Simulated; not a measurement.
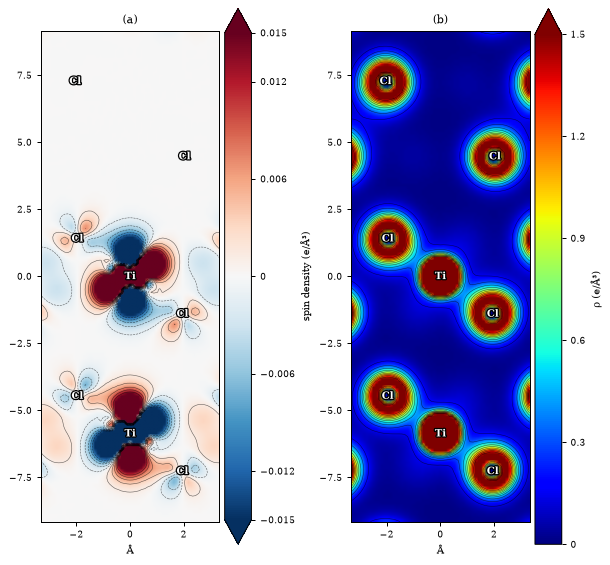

*TiCl3. (a) spin density; (b) valence electron density on the (100) plane of the cell of the magnetic structure.*

Space group R-3; spin-polarised.

Level of theory: DFT PBE+D3(BJ), scalar-relativistic, plane waves, PAW.

The density is the valence pseudo-density of a PAW calculation; it isn't the true density close to the nuclei.

What do the fields say about this system?

- The section cuts through Ti and Cl sites.
- Ti–Cl (2.41 Å): ρ at the midpoint is about 0.44 e/Å³.
- Between the atoms the lowest density in this plane is 0.006 e/Å³.
- The spin density sits on Ti: +0.3 μB (×3) and −0.3 μB (×3) in one cell of 24 atoms: antiferromagnetic in this solution, which needn't be the ground state, with every nearest magnetic neighbour opposed. The cell of the calculation (8 atoms) carries 0.0 μB of net spin moment.

Metal or insulator at this level of theory?

It is metallic or semimetallic at this level of theory: no gap opens; semilocal functionals without U, or without the true magnetic order, often close the gap of such compounds.

Time and hardware: the PBE+D3(BJ) cell relaxation behind this (8 atoms in its input) took 3.3 min on 8 threads of Intel Xeon Platinum 8488C (Sapphire Rapids), with a peak memory of 1.8 GiB. The host was shared, so the time is rough. The program was a development build.
